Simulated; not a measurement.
# Mending a single-point calculation on AlNi$_{3}$

System: AlNi$_{3}$ (Fm-3m, 4 atoms in the cell).
Method of the first run: DFT PBEsol, scalar-relativistic, plane waves, PAW, no spin polarisation.

The structure derives from a Materials Project entry. The run did not end well. Text and figures count atoms from 1; the logs count them from 0 in places.

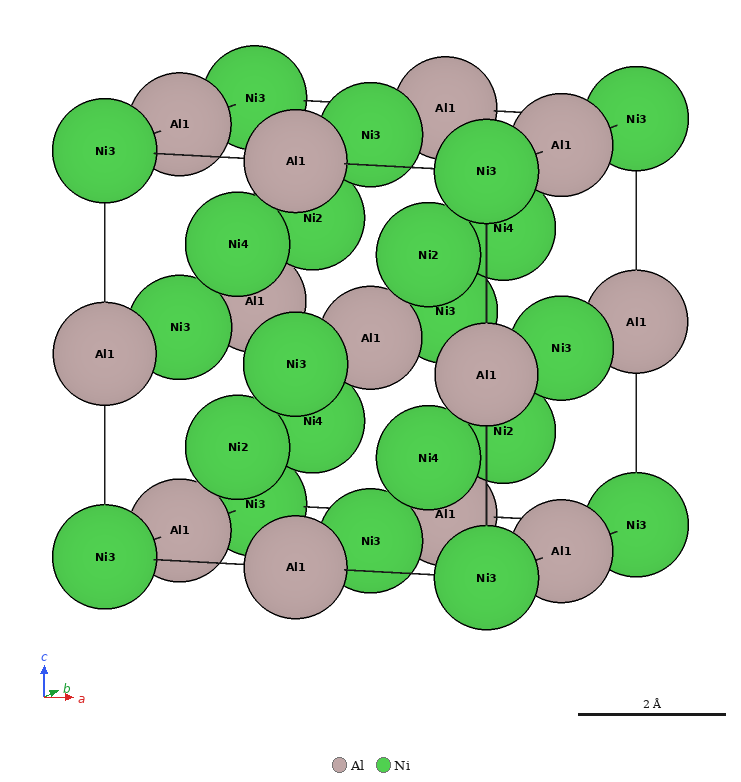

Fig. 1: The structure (spheres-only view of the cell 4 times as large as that of the calculation, set on its symmetry axes, seen slightly off an axis; atoms are numbered from 1 in the order of the input). An atom can appear more than once, as a periodic image.

### Input, the first run
```yaml
crystal:
  lattice:
    - [0.0, 2.8018887551, 2.8018887551]
    - [2.8018887551, 0.0, 2.8018887551]
    - [2.8018887551, 2.8018887551, 0.0]
  atoms:
    - { symbol: Al, position: [0.5, 0.5, 0.5] }
    - { symbol: Ni, position: [0.25, 0.25, 0.25] }
    - { symbol: Ni, position: [0.0, 0.0, 0.0] }
    - { symbol: Ni, position: [0.75, 0.75, 0.75] }
basis:
  ecutwfc: 420
kpoints:
  mp_grid: { grid: [14, 14, 14] }
hamiltonian:
  xc: pbesol
scf:
  occupations: { method: gaussian, width: 0.1 }
  max_iter: 1
output:
  forces: true
  stress: true
  eigenvalues: true
```

Command:
```bash
dft run input.yaml --threads 1 --pin off --max-ram 2560MiB --backend cpu --events-out ev --progress --plain --runs-dir out
```

Hardware: 1 thread of Intel Xeon @ 2.70GHz, 189 GiB of memory available, shared host.

### Output, shortened to warnings, some set-up lines, iterations and results (the first run)
```
Error: did not converge after 1 iterations: dr2 = 2.51e-1 (threshold 1.00e-7), under the density mixer `msr1`, which `scf.mixing.algorithm: auto` chose by the deck's other keys (type `scf.mixing.algorithm: msr1` to keep it); raise `scf.max_iter`, which need not help a stalled SCF, or adjust the mixing (`scf.mixing`) or, under a smearing, its width (`scf.occupations.width`, in either direction: …
Basis set: ecut = 420 eV, 869 PW (Γ), exchange–correlation on 54×54×54 points (8 copies of the dense FFT grid, shifted against one another)
Symmetry: 48 space group operations
k-points: 104 of 2744
Initial density: superposition of atomic densities (neutral atoms: chi_scale 0, normalization atom), corrected by the library's trained network
[...]
SCF iter   1: F=—  HF=-17941.036409 eV  |F-HF|=—  |Δ(HF+E_count)|=         —  Δρ=2.95e-2  dr2=2.51e-1  ethr=1.77e-3  ⟨swp⟩=5.2  Hψ=32470  notcnv=0
preconditioner: auto → Kerker (q_TF=auto, 2.849 Å⁻¹)  [metal: Δε(μ)=0.012 eV  Ē_g=7.531 eV  σ=0.100 eV  W_gap=0.07  n_scr=14 (ndim 8)  ℏωp=32.2 eV  f_vac=0.001  D(μ)=2.58/eV (n_scr^D=26)]
[...]
```

Diagnose this run and give a change of the input that cures it.

Answer. The run did not converge: “did not converge after 1 iterations: dr2 = 2.51e-1 (threshold 1.00e-7), under the density mixer `msr1`, which `scf.mixing.algorithm: auto` chose by the deck's other keys (type `scf.mixing.algorithm: msr1` to keep it) …” Its last values aren't those of a finished run.

A run of the same system that converges differs from this input as follows (lines with − go, lines with + come):
```diff
-  mp_grid: { grid: [14, 14, 14] }
+  mp_grid: { grid: [1, 1, 1] }
-  max_iter: 1
```

### Output, shortened to warnings, some set-up lines, iterations and results (the second run)
```
Basis set: ecut = 420 eV, 869 PW (Γ), exchange–correlation on 54×54×54 points (8 copies of the dense FFT grid, shifted against one another)
Symmetry: 48 space group operations
k-points: 1
Initial density: superposition of atomic densities (neutral atoms: chi_scale 0, normalization atom), corrected by the library's trained network
[...]
SCF iter   1: F=—  HF=-17934.655211 eV  |F-HF|=—  |Δ(HF+E_count)|=         —  Δρ=1.00e-1  dr2=3.05e0  ethr=1.77e-3  ⟨swp⟩=7.0  Hψ=128  notcnv=0
SCF iter   2: F=—  HF=-17934.170257 eV  |F-HF|=—  |Δ(HF+E_count)|=   4.85e-1  Δρ=2.32e-2  dr2=1.01e-1  ethr=1.77e-3  ⟨swp⟩=2.0  Hψ=59  notcnv=0
SCF iter   3: F=—  HF=-17934.119382 eV  |F-HF|=—  |Δ(HF+E_count)|=   5.09e-2  Δρ=1.44e-2  dr2=5.68e-2  ethr=1.78e-4  ⟨swp⟩=2.0  Hψ=69  notcnv=0
SCF iter   4: F=—  HF=-17934.108078 eV  |F-HF|=—  |Δ(HF+E_count)|=   1.13e-2  Δρ=2.43e-3  dr2=1.18e-3  ethr=9.97e-5  ⟨swp⟩=2.0  Hψ=56  notcnv=0
SCF iter   5: F=—  HF=-17934.107903 eV  |F-HF|=—  |Δ(HF+E_count)|=   1.75e-4  Δρ=6.49e-4  dr2=9.65e-5  ethr=2.08e-6  ⟨swp⟩=2.0  Hψ=69  notcnv=0
SCF iter   6: F=—  HF=-17934.107900 eV  |F-HF|=—  |Δ(HF+E_count)|=   2.81e-6  Δρ=4.63e-5  dr2=8.19e-7  ethr=1.69e-7  ⟨swp⟩=3.0  Hψ=53  notcnv=0
SCF iter   7: F=-17934.107900 eV  HF=-17934.107900 eV  |F-HF|=6.11e-9  |Δ(HF+E_count)|=   1.08e-7  Δρ=5.58e-6  dr2=1.00e-8  ethr=1.75e-10  ⟨swp⟩=6.0  Hψ=172  notcnv=0
SCF 1 converged in 7 iterations: F = -17934.107900 eV  dr2 = 1.00e-8
SCF converged after 7 iterations
Free energy (F): -17934.107900 eV
Harris-Foulkes:  -17934.107900 eV  (|F-HF|=6.11e-9)
Internal energy: -17934.001897 eV  (E = F + TS)
E sigma→0 (E₀):  -17934.054898 eV
Entropy (-TS):   -0.106003 eV (-26.501 meV/atom)
Fermi energy:    21.900972 eV
--- Per-component energies (eV) ---
  E_band       = -848.019531
  E_kinetic    = 901.087938
  E_local      = -11942.387521  (includes V_loc(G=0)·N_el)
  E_nonlocal   = 1948.889854
  E_hartree    = 5115.795965
  E_xc         = -293.778871
  E_vxc        = -358.460500  (∫ρ·V_xc dr)
  E_paw        = -5269.086579  (= ΣΔE_a)
  E_vpaw       = -1628.747847  (= ΣTr[D̂ρ^β])
  E_aug_tail   = 0.001426  (compensation charges beyond the density's cutoff)
  E_ewald      = -8395.135113
  E_core_change = 0.611006  (= ΣΔE_core)
  E_smearing   = -0.106003  (= −TS)
  E_closure    = 0.000000  (closes the sum)
  Σ components = -17934.107900   (vs F -17934.107900, Δ=0.00e0)
--- Forces (eV/Å), atoms counted from 1 ---
  atom   1  Al    -0.00000000    -0.00000000     0.00000000
  atom   2  Ni    -0.00000000    -0.00000000     0.00000000
  atom   3  Ni    -0.00000000    -0.00000000    -0.00000000
  atom   4  Ni    -0.00000000    -0.00000000     0.00000000
  max |Σ_I F_I| component: 5.25e-24 eV/Å
--- Stress (GPa, compression-positive) ---
        3.239974       0.000000       0.000000
       -0.000000       3.239974       0.000000
       -0.000000      -0.000000       3.239974
  P = ⅓ Tr σ = 3.2400 GPa (32.400 kbar)
```

### The two runs side by side

```tsv
quantity	the first run	the second run
outcome	not converged	converged
free energy per atom (eV)	–	−4483.5270
gap on the mesh (eV)	–	0.00
pressure (GPa)	–	3.24
volume per atom (Å³)	–	11.00
largest force (eV/Å)	–	0.000
SCF iterations	–	7
irreducible k-points	–	1
plane waves at Γ	–	869
wall time (shared host)	2.9 s	0.62 s
```

Notes on the second run: The run has no spin polarisation, so a magnetic state may lie lower. The k-point mesh may be coarse for a cell of this size, so the results may not be converged.
